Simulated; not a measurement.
**Geometry relaxation, with input and output: PdSi53 (part 2 of 3)**

PdSi53 (defect cell, 54 atoms in the cell); DFT PBE, scalar-relativistic, plane waves, PAW, no spin polarisation; cutoff 420 eV, 2×2×2 k-mesh, Gaussian smearing of 0.01 eV. The structure derives from a Materials Project entry. It belongs to a series of runs on one base structure; here: Pd on a Si site (a), charge +0, atoms relaxed at the host's cell.

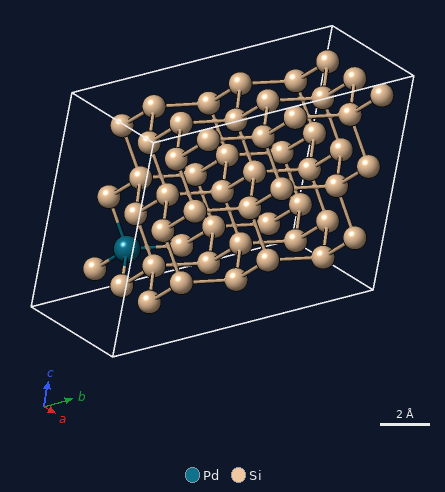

The geometry at step 3 of the log (ball-and-stick view of the cell of the calculation, seen slightly off an axis).

### The program's output, continued
```
SCF iter   1: F=—  HF=-40669.826752 eV  |F-HF|=—  |Δ(HF+E_count)|=         —  Δρ=3.37e-3  dr2=1.23e-1  ethr=5.16e-5  ⟨swp⟩=2.4  Hψ=4299  notcnv=0  defer=370
preconditioner: auto → Resta (q_TF=auto, 2.100 Å⁻¹)  ε∞=5.6  [insulator: Δε(μ)=0.010 eV  Ē_g=7.719 eV  σ=0.010 eV  W_gap=0.52  n_scr=168 (ndim 8)  ℏωp=16.6 eV  f_vac=0.000  D(μ)=22.82/eV (n_scr^D=136)  ε∞_Penn≈5.6]
SCF iter   2: F=—  HF=-40669.799551 eV  |F-HF|=—  |Δ(HF+E_count)|=   2.72e-2  Δρ=1.72e-3  dr2=2.22e-2  ethr=5.16e-5  ⟨swp⟩=2.6  Hψ=1935  notcnv=0  defer=370
SCF iter   3: F=—  HF=-40669.795335 eV  |F-HF|=—  |Δ(HF+E_count)|=   4.22e-3  Δρ=2.79e-4  dr2=5.12e-4  ethr=9.66e-6  ⟨swp⟩=3.0  Hψ=1984  notcnv=0  defer=370
iter 4 did not close the SCF: its close was put off for the readings that it lacked (scf_convergence_deferred on its scf_iter line)
SCF iter   4: F=-40669.795373 eV  HF=-40669.795369 eV  |F-HF|=3.58e-6  |Δ(HF+E_count)|=   3.41e-5  Δρ=3.99e-5  dr2=1.92e-5  ethr=2.23e-7  ⟨swp⟩=2.6  Hψ=1742  notcnv=0  defer=370
iter 5 did not close the SCF: its close was put off for the readings that it lacked (scf_convergence_deferred on its scf_iter line)
SCF iter   5: F=-40669.795376 eV  HF=-40669.795376 eV  |F-HF|=9.82e-8  |Δ(HF+E_count)|=   6.74e-6  Δρ=9.78e-6  dr2=1.59e-6  ethr=8.35e-9  ⟨swp⟩=2.1  Hψ=1661  notcnv=0  defer=370
SCF iter   6: F=-40669.795377 eV  HF=-40669.795377 eV  |F-HF|=1.34e-7  |Δ(HF+E_count)|=   5.71e-7  Δρ=4.85e-6  dr2=3.00e-7  ethr=6.90e-10  ⟨swp⟩=16.9  Hψ=11749  notcnv=0
SCF 2 converged in 6 iterations: F = -40669.795377 eV  dr2 = 3.00e-7
relax step   2: F+E_penalty+E_count = -40669.79537657 eV  Δ(F+E_penalty+E_count) = -3.850e-1 eV  max|allowed force component| = 6.190e-1 eV/Å  Δτ_max = 0.1139 Å  (6 SCF iters, dr2 threshold 1.00e-4 eV, accepted)
SCF iter   1: F=—  HF=-40669.852867 eV  |F-HF|=—  |Δ(HF+E_count)|=         —  Δρ=2.06e-3  dr2=4.16e-2  ethr=2.51e-4  ⟨swp⟩=3.1  Hψ=2873  notcnv=0  defer=370
preconditioner: auto → Kerker (q_TF=auto, 2.100 Å⁻¹)  [metal: Δε(μ)=0.003 eV  Ē_g=7.715 eV  σ=0.010 eV  W_gap=0.19  n_scr=168 (ndim 8)  ℏωp=16.6 eV  f_vac=0.000  D(μ)=27.44/eV (n_scr^D=168)]
SCF iter   2: F=—  HF=-40669.845814 eV  |F-HF|=—  |Δ(HF+E_count)|=   7.05e-3  Δρ=1.13e-3  dr2=1.15e-2  ethr=1.81e-5  ⟨swp⟩=2.4  Hψ=2070  notcnv=0  defer=370
SCF iter   3: F=—  HF=-40669.844076 eV  |F-HF|=—  |Δ(HF+E_count)|=   1.74e-3  Δρ=1.67e-4  dr2=3.63e-4  ethr=5.00e-6  ⟨swp⟩=2.4  Hψ=1940  notcnv=0  defer=370
SCF iter   4: F=—  HF=-40669.844121 eV  |F-HF|=—  |Δ(HF+E_count)|=   4.47e-5  Δρ=1.79e-4  dr2=4.64e-4  ethr=1.58e-7  ⟨swp⟩=2.0  Hψ=1924  notcnv=0  defer=370
SCF iter   5: F=-40669.844042 eV  HF=-40669.844051 eV  |F-HF|=8.95e-6  |Δ(HF+E_count)|=   6.98e-5  Δρ=2.27e-5  dr2=1.51e-5  ethr=1.04e-8  ⟨swp⟩=18.0  Hψ=12845  notcnv=0
SCF 3 converged in 5 iterations: F = -40669.844042 eV  dr2 = 1.51e-5
relax step   3: F+E_penalty+E_count = -40669.84404195 eV  Δ(F+E_penalty+E_count) = -4.867e-2 eV  max|allowed force component| = 5.103e-2 eV/Å  Δτ_max = 0.0676 Å  (5 SCF iters, dr2 threshold 2.39e-5 eV, accepted)
SCF iter   1: F=—  HF=-40669.844925 eV  |F-HF|=—  |Δ(HF+E_count)|=         —  Δρ=3.59e-4  dr2=1.43e-3  ethr=6.57e-6  ⟨swp⟩=3.1  Hψ=3098  notcnv=0  defer=370
preconditioner: auto → Kerker (q_TF=auto, 2.100 Å⁻¹)  [metal: Δε(μ)=0.000 eV  Ē_g=7.712 eV  σ=0.010 eV  W_gap=0.02  n_scr=168 (ndim 8)  ℏωp=16.6 eV  f_vac=0.000  D(μ)=28.20/eV (n_scr^D=168)]
SCF iter   2: F=—  HF=-40669.844698 eV  |F-HF|=—  |Δ(HF+E_count)|=   2.27e-4  Δρ=1.99e-4  dr2=3.88e-4  ethr=6.20e-7  ⟨swp⟩=2.0  Hψ=2011  notcnv=0  defer=370
SCF iter   3: F=—  HF=-40669.844604 eV  |F-HF|=—  |Δ(HF+E_count)|=   9.38e-5  Δρ=8.31e-5  dr2=9.93e-5  ethr=1.69e-7  ⟨swp⟩=2.0  Hψ=1890  notcnv=0  defer=370
SCF iter   4: F=—  HF=-40669.845006 eV  |F-HF|=—  |Δ(HF+E_count)|=   4.02e-4  Δρ=2.22e-5  dr2=6.86e-6  ethr=4.32e-8  ⟨swp⟩=2.0  Hψ=1882  notcnv=0  defer=370
SCF iter   5: F=—  HF=-40669.845005 eV  |F-HF|=—  |Δ(HF+E_count)|=   4.68e-7  Δρ=4.66e-6  dr2=8.59e-7  ethr=2.98e-9  ⟨swp⟩=2.0  Hψ=1874  notcnv=0  defer=370
SCF iter   6: F=—  HF=-40669.845005 eV  |F-HF|=—  |Δ(HF+E_count)|=   4.41e-9  Δρ=1.41e-6  dr2=1.48e-7  ethr=3.73e-10  ⟨swp⟩=2.0  Hψ=1468  notcnv=0  defer=370
SCF iter   7: F=-40669.845005 eV  HF=-40669.845005 eV  |F-HF|=9.27e-9  |Δ(HF+E_count)|=   1.45e-8  Δρ=4.97e-7  dr2=1.40e-8  ethr=4.35e-11  ⟨swp⟩=14.6  Hψ=9473  notcnv=0
SCF 4 converged in 7 iterations: F = -40669.845005 eV  dr2 = 1.40e-8
relax step   4: F+E_penalty+E_count = -40669.84500543 eV  Δ(F+E_penalty+E_count) = -9.635e-4 eV  max|allowed force component| = 1.318e-2 eV/Å  Δτ_max = 0.0098 Å  (7 SCF iters, accepted)
SCF converged after 7 iterations
Free energy (F): -40669.845005 eV
Harris-Foulkes:  -40669.845005 eV  (|F-HF|=9.27e-9)
Internal energy: -40669.843595 eV  (E = F + TS)
E sigma→0 (E₀):  -40669.844300 eV
Entropy (-TS):   -0.001410 eV (-0.026 meV/atom)
Fermi energy:    6.648501 eV
--- Per-component energies (eV) ---
  E_band       = -156.572701
  E_kinetic    = 2637.058462
  E_local      = -5900.455301  (includes V_loc(G=0)·N_el)
  E_nonlocal   = 1586.040670
  E_hartree    = 2329.956263
  E_xc         = -3086.524930
  E_vxc        = -2679.551125  (∫ρ·V_xc dr)
  E_paw        = -30925.857729  (= ΣΔE_a)
  E_vpaw       = -459.575822  (= ΣTr[D̂ρ^β])
  E_aug_tail   = 0.000531  (compensation charges beyond the density's cutoff)
  E_ewald      = -7310.061561
  E_smearing   = -0.001410  (= −TS)
  E_closure    = -0.000000  (closes the sum)
  Σ components = -40669.845005   (vs F -40669.845005, Δ=0.00e0)
--- Forces (eV/Å), atoms counted from 1 ---
  atom   1  Pd    -0.00280001     0.00164214    -0.00695972
  atom   2  Si    -0.00084968    -0.00033360    -0.00086826
  atom   3  Si     0.00023637     0.00048201    -0.00038756
  atom   4  Si    -0.00044620    -0.00173244    -0.00553182
  atom   5  Si    -0.00300202     0.00063749    -0.00499107
  atom   6  Si     0.00361159     0.00118730    -0.00390615
  atom   7  Si     0.00307100     0.00031775     0.00701078
  atom   8  Si    -0.00023828     0.00210022     0.00487216
  atom   9  Si     0.00049658    -0.00078291     0.00542651
  atom  10  Si    -0.00415310     0.00106115    -0.00496881
  atom  11  Si     0.00343168     0.00137482    -0.00404749
  atom  12  Si    -0.00048660    -0.00174235    -0.00292936
  atom  13  Si     0.00180079    -0.00029139     0.00346250
  atom  14  Si    -0.00197623     0.00273576     0.00292180
  atom  15  Si    -0.00072827    -0.00099209     0.00275686
  atom  16  Si     0.00321642    -0.00217361     0.00207394
  atom  17  Si     0.00024266    -0.00086699     0.00030410
  atom  18  Si     0.00040006    -0.00069271     0.00071568
  atom  19  Si    -0.00338749     0.00164929     0.00508284
  atom  20  Si     0.00154913    -0.00153190     0.00371964
  atom  21  Si    -0.00141867     0.00083162     0.00506095
  atom  22  Si     0.00043946     0.00146336     0.00212830
  atom  23  Si    -0.00105925    -0.00069418    -0.00010604
  atom  24  Si    -0.00058209     0.00076459     0.00017593
  atom  25  Si    -0.00063449    -0.00024073    -0.00550041
  atom  26  Si     0.00032301    -0.00141620    -0.00358847
  atom  27  Si     0.00188414     0.00101244    -0.00443681
  atom  28  Si    -0.00034624    -0.00330147     0.00084209
  atom  29  Si    -0.00153773    -0.00555310     0.01318491
  atom  30  Si    -0.00246537    -0.00065342     0.00225659
  atom  31  Si     0.00111227    -0.00022369     0.00080098
  atom  32  Si    -0.00278871    -0.00080309    -0.00484745
  atom  33  Si     0.00102184     0.00158282    -0.00423848
  atom  34  Si    -0.00032082     0.00019923    -0.00001174
  atom  35  Si    -0.00148692     0.00193724    -0.00270329
  atom  36  Si    -0.00006274    -0.00238284     0.00094347
  atom  37  Si     0.00266847     0.00050383    -0.00336868
  atom  38  Si     0.00408024     0.00116845    -0.00176017
  atom  39  Si     0.00289282     0.00176066    -0.00499655
  atom  40  Si     0.00034562     0.00011750     0.00114388
  atom  41  Si     0.00038458     0.00019762     0.00035276
  atom  42  Si    -0.00129589    -0.00000122    -0.00018640
  atom  43  Si     0.00256707    -0.00098680     0.00533559
  atom  44  Si    -0.00472942     0.00154309     0.00087032
  atom  45  Si     0.00053428     0.00009860     0.00226444
  atom  46  Si     0.00057708    -0.00112575    -0.00145770
  atom  47  Si     0.00226745    -0.00084402    -0.00164395
  atom  48  Si    -0.00125472     0.00157569     0.00030849
  atom  49  Si    -0.00043675     0.00127681     0.00444219
  atom  50  Si    -0.00200363    -0.00010258     0.00405096
  atom  51  Si     0.00127592     0.00007783     0.00234326
  atom  52  Si     0.00143064    -0.00035616    -0.00628569
  atom  53  Si    -0.00100805    -0.00031013    -0.00270575
  atom  54  Si    -0.00035811     0.00083750    -0.00241834
  max |Σ_I F_I| component: 5.78e-6 eV/Å
--- Band table (eV; the first three rows and the last of 8) ---
  k-point 0: bands = ["-78.7830", "-44.5310", "-44.5094", "-44.5089", "-5.6452", "-4.3500", "-4.3374", "-4.3352", "-4.3311", "-4.3220", "-4.3196", "-4.3180", "-4.1372", "-3.8111", "-3.8058", "-3.8023", "-3.8005", "-3.8000", "-3.4899", "-2.5007", "-2.5001", "-2.4940", "-2.4907", "-2.4867", "-2.4864", "-2.4838", "-2.4792", "-2.4772", "-2.4746", "-2.4743", "-1.7290", "-0.6060", "-0.6059", "-0.6024", "-0.6017", "-0.6015", "-0.5794", "-0.5749", "-0.5747", "-0.5447", "-0.5445", "-0.5380", "0.1665", "0.7854", "0.7858", "0.7926", "0.8615", "0.9195", "0.9210", "0.9214", "0.9757", "1.0835", "1.0838", "1.0896", "1.1089", "1.1113", "1.6846", "1.6883", "1.7848", "1.8008", "1.8012", "1.8014", "1.8198", "1.8208", "1.8209", "2.0698", "2.0703", "2.0716", "2.6080", "2.6096", "2.6389", "2.9491", "3.0116", "3.0159", "3.7574", "3.7611", "3.7615", "3.7701", "3.7705", "3.7709", "3.8202", "3.8212", "3.8342", "3.8755", "3.8758", "3.8762", "4.0531", "4.0536", "4.0552", "4.0661", "4.0680", "4.0684", "4.0688", "4.1858", "4.2114", "4.4748", "4.4753", "4.4768", "5.1378", "5.1427", "5.1447", "5.1460", "5.1470", "5.1505", "5.1518", "5.1533", "5.1628", "5.1632", "5.1705", "5.1900", "5.1967", "5.8907", "5.8956", "5.8961", "6.9435", "6.9533", "6.9599", "6.9839", "6.9884", "6.9887", "7.1304", "7.1833", "7.1861", "7.7186", "7.7202", "7.7213", "7.7263", "7.7273", "7.7318", "7.7335", "7.7676", "7.7750", "7.7761", "7.8113", "7.8334", "7.8372", "7.8377", "7.8647", "7.8798", "8.0100", "8.0245", "8.0257", "8.0929", "8.3199", "8.3249", "8.3260", "8.4086", "8.4143", "8.8032", "8.8176", "8.8188", "8.8871", "9.6233", "9.6249", "9.6266", "9.6278", "9.6292", "9.6371", "9.6383", "9.6559", "9.6585", "9.6609", "9.6621", "9.9819", "10.0275", "10.0388", "10.1591", "10.1632", "10.1654"]
  k-point 1: bands = ["-78.7830", "-44.5310", "-44.5094", "-44.5089", "-5.3290", "-5.2574", "-4.4185", "-4.4130", "-4.4101", "-4.3878", "-4.3861", "-4.2204", "-3.6252", "-3.6200", "-3.6125", "-3.6121", "-3.6069", "-3.4717", "-3.2870", "-2.6778", "-2.6738", "-2.6665", "-2.6604", "-2.6589", "-2.5901", "-2.4863", "-2.4845", "-2.4770", "-2.4698", "-2.4640", "-1.7704", "-0.7012", "-0.6735", "-0.6689", "-0.6422", "-0.6189", "-0.6181", "-0.5086", "-0.4029", "-0.3958", "-0.3941", "-0.3915", "-0.3746", "-0.0165", "0.1657", "0.1731", "0.1746", "0.2643", "0.2651", "1.0372", "1.5179", "1.5304", "1.7156", "1.7408", "1.7440", "2.0326", "2.0653", "2.0744", "2.2039", "2.2185", "2.2208", "2.2665", "2.5112", "2.5132", "2.5259", "2.5350", "2.5412", "2.6607", "2.8027", "2.8040", "2.8959", "2.9540", "2.9604", "3.1879", "3.1904", "3.2212", "3.2242", "3.2377", "3.4233", "3.4383", "3.4545", "3.4641", "3.5975", "3.5981", "3.6267", "3.6349", "3.6609", "3.7059", "3.7108", "3.8687", "3.8734", "3.8956", "3.9956", "4.1782", "4.1784", "4.2818", "4.2898", "4.4164", "4.4301", "4.5107", "4.5192", "4.5314", "4.5811", "4.5825", "4.8500", "4.8652", "4.8937", "4.9017", "4.9570", "4.9671", "5.3934", "5.3965", "5.7031", "5.7046", "5.8096", "6.8929", "6.9358", "7.2256", "7.2264", "7.2288", "7.3664", "7.4164", "7.4247", "7.7403", "8.1072", "8.1077", "8.1500", "8.2090", "8.2173", "8.2203", "8.4175", "8.4879", "8.5532", "8.5613", "8.5668", "8.7657", "8.7767", "8.9024", "8.9063", "8.9108", "8.9412", "8.9586", "8.9612", "9.3393", "9.3528", "9.3942", "9.3960", "9.4368", "9.4944", "9.5142", "9.5205", "9.5740", "9.5770", "9.6528", "9.6967", "9.7096", "9.7565", "9.7590", "9.7662", "9.7955", "9.7970", "9.8247", "10.1381", "10.1542", "10.1599", "10.1913", "10.1968", "10.2013", "10.2480"]
  k-point 2: bands = ["-78.7830", "-44.5310", "-44.5094", "-44.5089", "-5.3291", "-5.2573", "-4.4187", "-4.4129", "-4.4100", "-4.3879", "-4.3860", "-4.2205", "-3.6251", "-3.6200", "-3.6125", "-3.6121", "-3.6072", "-3.4716", "-3.2869", "-2.6777", "-2.6738", "-2.6663", "-2.6601", "-2.6591", "-2.5906", "-2.4865", "-2.4845", "-2.4770", "-2.4698", "-2.4638", "-1.7704", "-0.7012", "-0.6734", "-0.6687", "-0.6420", "-0.6189", "-0.6182", "-0.5087", "-0.4031", "-0.3960", "-0.3940", "-0.3915", "-0.3744", "-0.0166", "0.1660", "0.1732", "0.1747", "0.2641", "0.2649", "1.0376", "1.5179", "1.5297", "1.7156", "1.7407", "1.7439", "2.0328", "2.0650", "2.0742", "2.2040", "2.2187", "2.2203", "2.2669", "2.5116", "2.5134", "2.5260", "2.5345", "2.5406", "2.6610", "2.8021", "2.8038", "2.8966", "2.9545", "2.9612", "3.1882", "3.1907", "3.2212", "3.2241", "3.2377", "3.4235", "3.4383", "3.4544", "3.4645", "3.5973", "3.5980", "3.6269", "3.6350", "3.6608", "3.7061", "3.7106", "3.8681", "3.8734", "3.8956", "3.9957", "4.1781", "4.1783", "4.2814", "4.2896", "4.4166", "4.4302", "4.5105", "4.5187", "4.5319", "4.5813", "4.5827", "4.8502", "4.8655", "4.8938", "4.9016", "4.9568", "4.9669", "5.3935", "5.3967", "5.7029", "5.7045", "5.8086", "6.8939", "6.9359", "7.2257", "7.2265", "7.2288", "7.3666", "7.4160", "7.4245", "7.7402", "8.1072", "8.1079", "8.1498", "8.2090", "8.2173", "8.2203", "8.4176", "8.4880", "8.5534", "8.5613", "8.5668", "8.7652", "8.7763", "8.9022", "8.9063", "8.9109", "8.9414", "8.9585", "8.9611", "9.3390", "9.3527", "9.3941", "9.3959", "9.4365", "9.4943", "9.5142", "9.5204", "9.5739", "9.5774", "9.6530", "9.6968", "9.7098", "9.7566", "9.7589", "9.7663", "9.7954", "9.7968", "9.8241", "10.1383", "10.1541", "10.1600", "10.1919", "10.1969", "10.2016", "10.2481"]
```

The PBE relaxation behind this (54 atoms in its input) took 46 s of wall time on 8 threads of Intel Xeon Platinum 8375C (Ice Lake), with a peak memory of 7.6 GiB. Launch command: `dft run input.yaml --threads 8 --pin off --max-ram 20480MiB --backend cpu --events-out ev --progress --plain --runs-dir out`. The machine was shared, so the time is rough. The program was a development build.
